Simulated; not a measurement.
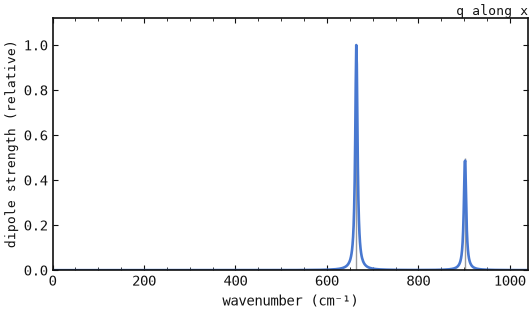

The picture above shows the polar optical modes, transverse and longitudinal, approaching the zone centre along x. Lines are broadened by Lorentzians of 5.9 cm⁻¹ full width; the spectrum is scaled to its strongest line.

Calculation: optical phonons of an insulator on the approach to the zone centre along x, y and z with the field of polar modes, imaginary frequencies are negative; plane waves with PAW datasets. Level: LDA, no spin polarisation.

**For which of these solids was it computed?**
A. AlN, F-43m (No. 216), 10.2 Å³/atom
B. WS₂, P-6m2 (No. 187), 25.7 Å³/atom
C. GaN, F-43m (No. 216), 11.1 Å³/atom

A, AlN: strongest line at 664.4, highest clear line at 902.0 cm⁻¹. The others give: WS₂, strongest line at 360.2, highest clear line at 439.8 cm⁻¹; GaN, strongest line at 553.1, highest clear line at 731.7 cm⁻¹.

For AlN, limits of the calculation: coarse k mesh; response not fully shown to be converged on the k mesh.

For GaN, limits of the calculation: response not fully shown to be converged on the k mesh.

Timing: 3 timed runs behind this (LDA phonon) took 4.7 s to 3.3 min of wall time each, on 4 threads of virtual AMD Turin (Zen 5). Launch command: `dft run input.yaml --threads 4 --pin off --max-ram 12288MiB --backend cpu --events-out ev --progress --plain --runs-dir out`. The hosts were shared, and the program was a development build.
